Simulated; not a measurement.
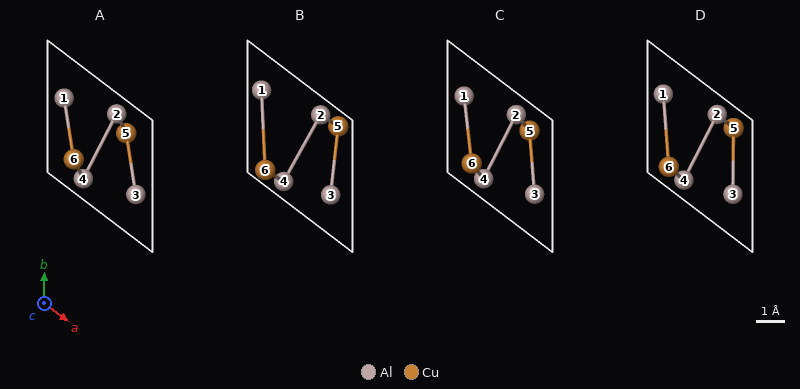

4 geometries from one relaxation of solid Al2Cu (set up in P1), in shuffled order. The picture is a ball-and-stick view of the cell of the calculation, seen along the c axis.

Case: all atoms moved at random, sigma 0.25 Å for each component; relaxed back.

Method: DFT PBE, scalar-relativistic, plane waves, PAW. Set-up: plane-wave cutoff 420 eV; k-point mesh 10 × 10 × 10; occupations gaussian; smearing width 0.15 eV; no spin polarisation; atoms relaxed in a fixed cell; force threshold 0.01 eV/Å; at most 80 steps.

**Order the frames from highest to lowest energy.**

B, D, C, A. They are steps 0, 1, 2, 5, at +6.091 eV per cell of the calculation, +1.783 eV per cell of the calculation, +0.374 eV per cell of the calculation relative to the last. The energy falls by 6.091 eV per cell of the calculation in 4 accepted moves (5 points after the start). Largest force component: 15 eV/Å at the start, 0.00043 eV/Å at the end. 1 step only repeated the SCF at the same geometry. Cu5 moves most: 0.56 Å roughly along [−1 −1 −1]. By element the largest moves are Cu 0.56 Å, Al 0.37 Å. The cell doesn't change. Near-neighbour distances that change, for instance: Cu5–Cu6 3.266 → 2.442 Å, Al1–Cu6 3.308 → 2.585 Å, Al1–Cu6 (another image) 1.930 → 2.585 Å, Cu5–Cu6 (another image) 1.791 → 2.442 Å. New bonds form, among them: Cu5–Cu6 (3.27 → 2.44 Å). Among the angles between lasting bonds that change: Cu5–Al1–Cu5 120.3° → 144.8°, Cu5–Al2–Cu6 77.7° → 56.4°, Al1–Al3–Cu5 75.9° → 55.9°. The space group (tolerance 0.01 Å) goes from P1 (No. 1) to I4/mcm (No. 140). Cost: 7.7 min on 2 threads of Intel(R) Xeon(R) Processor @ 2.70GHz (shared host), peak memory 1.3 GiB.
